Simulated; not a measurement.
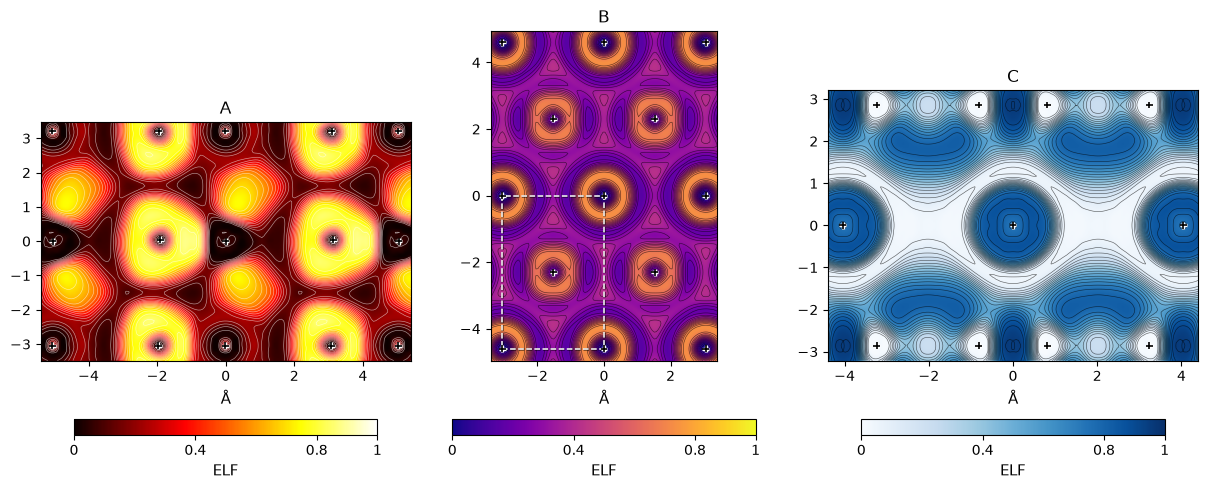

The electron localisation function of 3 systems, each on a plane through atoms (crosses mark nuclei in the plane).

Method: DFT PBEsol, scalar-relativistic, plane waves, PAW.

System 1: Al₃GaN₄, the (011) plane of the conventional cell. Space group Pm; a cell that goes back to a database of computed crystals (as listed there, or changed since), not necessarily the ambient phase; not relaxed (largest force 1.4 eV/Å).

```
CELL_PARAMETERS angstrom
5.04341 0.00000 0.00011
0.00000 3.13007 0.00000
-0.00324 0.00000 5.41799
ATOMIC_POSITIONS crystal
Al 0.50066 0.50000 0.17840
Al 0.00691 0.50000 0.83453
Al 0.99723 0.00000 0.32969
Ga 0.49780 0.00000 0.66056
N 0.11200 0.00000 0.66223
N 0.12310 0.50000 0.17032
N 0.62541 0.50000 0.84729
N 0.62456 0.00000 0.33128
```

System 2: TaRu, the (011) plane of the conventional cell. Space group P4/mmm; changed on purpose from its base cell (strain -0.040 along x and y, +0.080 along z, atoms carried along); computed pressure about −10 GPa in this cell; computed without spin polarisation.

```
CELL_PARAMETERS angstrom
3.05952 0.00000 0.00000
0.00000 3.05952 0.00000
0.00000 0.00000 3.44196
ATOMIC_POSITIONS crystal
Ta 0.50000 0.50000 0.50000
Ru 0.00000 0.00000 0.00000
```

System 3: CaB₆, the (11̄0) plane of the conventional cell. Space group Pm-3m; changed on purpose from its base cell (volume × 0.94, shape and atoms relaxed); computed pressure about 11 GPa in this cell.

```
CELL_PARAMETERS angstrom
4.04308 0.00000 0.00000
0.00000 4.04308 0.00000
0.00000 0.00000 4.04308
ATOMIC_POSITIONS crystal
Ca 0.50000 0.50000 0.50000
B 0.00000 0.00000 0.29945
B 0.00000 0.00000 0.70055
B 0.29945 0.00000 0.00000
B 0.70055 0.00000 0.00000
B 0.00000 0.29945 0.00000
B 0.00000 0.70055 0.00000
```

**Match each panel to its system.**

Panel A is system 1, Al₃GaN₄: the plane holds Al, Ga and N. Al–N (1.90 Å): the ELF peaks at about 0.90 in the valence shell of N, 0.7 Å from its nucleus, and is about 0.85 at the midpoint. Panel B is system 2, TaRu: the plane holds Ta and Ru. Ta–Ru (2.76 Å): the ELF is about 0.30 at the midpoint. Panel C is system 3, CaB₆: the plane holds Ca and B. B–B (1.62 Å): the ELF peaks at about 0.95 between the atoms.

Wall-clock times: PBEsol single point (2 runs, 2 to 8 atoms), 3.2 to 5 s each on 1 to 2 threads of AMD EPYC 9R45 (Zen 5); PBEsol relaxation (7 atoms), 5.5 s on 2 threads of Intel Xeon Platinum 8488C (Sapphire Rapids). Launch command of the longest: `dft run input.yaml --threads 2 --pin off --max-ram 5120MiB --backend cpu --events-out ev --progress --plain --runs-dir out`. This isn't a like-for-like benchmark. The hosts were shared, and the program was a development build.
